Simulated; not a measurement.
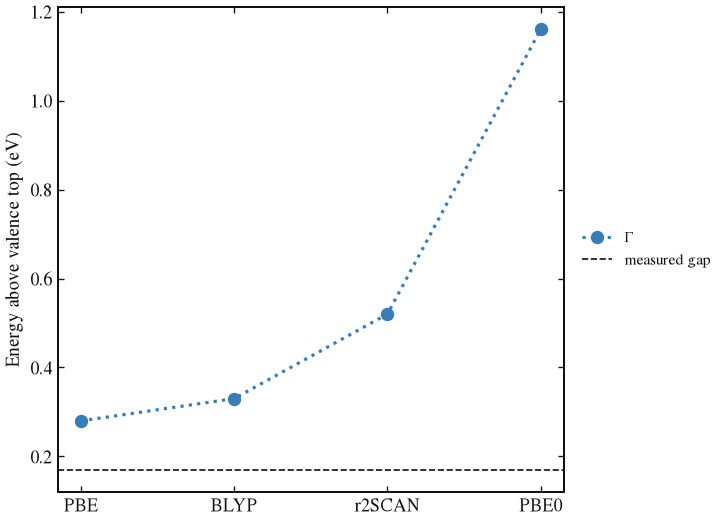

Lowest conduction level at Γ, counted from the valence-band top at Γ, by several methods on one cell of Bi2Te3, space group R-3m (No. 166), 5 atoms in the primitive cell; a = 4.386 Å, c = 30.497 Å (hexagonal axes). All runs are without spin-orbit coupling and carry no moments. The dashed line is the measured gap, 0.17 eV (arXiv:2412.10539).

```csv
method,program,Γ (eV)
PBE,unnamed code,0.28
BLYP,unnamed code,0.33
r2SCAN,unnamed code,0.52
PBE0,unnamed code,1.16
```

One method is left out: HSE06. Predict its row. It was run as: HSE06, built-in PAW, 6×6×6 k mesh, 420 eV cutoff, Fermi-Dirac smearing of 0.05 eV.

Answer. HSE06 screens off the long-range part of PBE0's exact exchange, so it lies between PBE and PBE0, here 0.52 eV under PBE0 at Γ. HSE06 gives 0.64 eV at Γ, which is +0.36 eV from PBE at Γ.

How far does each method lie from the measured gap?

Answer. The misses are +0.11 eV for PBE, +0.16 eV for BLYP, +0.35 eV for r2SCAN, +0.47 eV for HSE06 and +0.99 eV for PBE0. The measured value also holds zero-point and thermal shifts and spin-orbit coupling, which these runs lack.

How do the methods rank at Γ?

Answer. From low to high: PBE 0.28, BLYP 0.33, r2SCAN 0.52, HSE06 0.64, PBE0 1.16 eV. Too close to rank are PBE against BLYP (different potentials and cutoffs).

Settings. PBE: SPMS NC, 7×7×7 k mesh, 680 eV cutoff, Fermi-Dirac smearing of 0.05 eV. BLYP: BLYP with D4 dispersion, built-in PAW, 7×7×7 k mesh, 420 eV cutoff, Fermi-Dirac smearing of 0.05 eV. r2SCAN: built-in PAW, 7×7×7 k mesh, 500 eV cutoff, Fermi-Dirac smearing of 0.05 eV. PBE0: built-in PAW, 4×4×4 k mesh, 420 eV cutoff, Fermi-Dirac smearing of 0.05 eV.

These are five of the 19 methods that were run on this cell. With spin-orbit coupling the bands at Γ invert, which makes this a topological insulator. Spin-orbit coupling is left out, which matters for Bi and Te. BLYP, r2SCAN, HSE06 and PBE0: the PAW data sets were made with another functional. PBE0: the k mesh is thin for exact exchange.

Wall time of the runs with 5 atoms in the input, where recorded: r2SCAN single point, 21 s on 2 threads; BLYP+D4 single point, 31 s on 2 threads; PBE band structure, 70 s on 2 threads; HSE06 single point, 1.9 min on one NVIDIA H100 GPU, with 2 threads; PBE0 single point, 2.1 min on 2 threads. They ran on 2 threads of various AMD EPYC, Arm Neoverse and Intel Xeon processors, plus one NVIDIA H100 GPU for one of the runs. Launch command of the longest: `dft run input.yaml --threads 2 --pin off --max-ram 5632MiB --backend cpu --events-out ev --progress --plain --runs-dir out`. This isn't a like-for-like benchmark. The hosts were shared, and the program was a development build.
